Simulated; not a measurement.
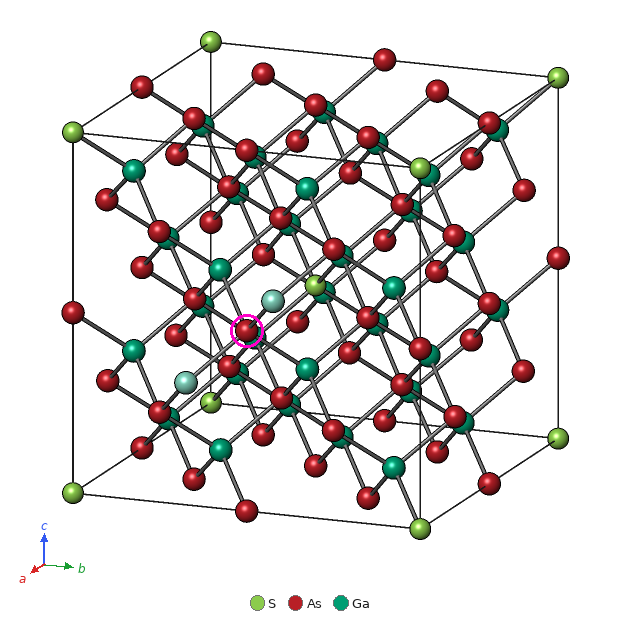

Crystal structure, ball-and-stick style, seen slightly off an axis. The drawn cell (a repeat of the simulation cell) is outlined; an atom on or near a face, edge or corner is repeated at each equivalent position. The neighbours of the ringed atom that lie outside the box are added in fainter colours.

Cell constants: a = 11.207 Å, b = 11.207 Å, c = 11.207 Å, α = 90.00°, β = 90.00°, γ = 90.00°.

The composition is Ga16As15S.

What surrounds each S atom?

Each S has four Ga in a tetrahedral arrangement at about 2.4 Å.

Identify the circled atom and its coordination.

It is an arsenic atom, bonded to four Ga in a tetrahedral arrangement at about 2.4 Å.

What is the topology of the bonding, in broad terms?

The bonds build a three-dimensional framework.

Its origin is a structure listed in the Materials Project, repeated into a supercell with a point defect put in. The atoms were relaxed in a fixed cell with DFT LDA, scalar-relativistic, plane waves, PAW.

Cost: the LDA relaxation behind this (32 atoms in its input) took 36 min of wall time on 4 threads of Arm Neoverse V1, with a peak memory of 5.6 GiB. The host was shared with other jobs. The program was a development build.
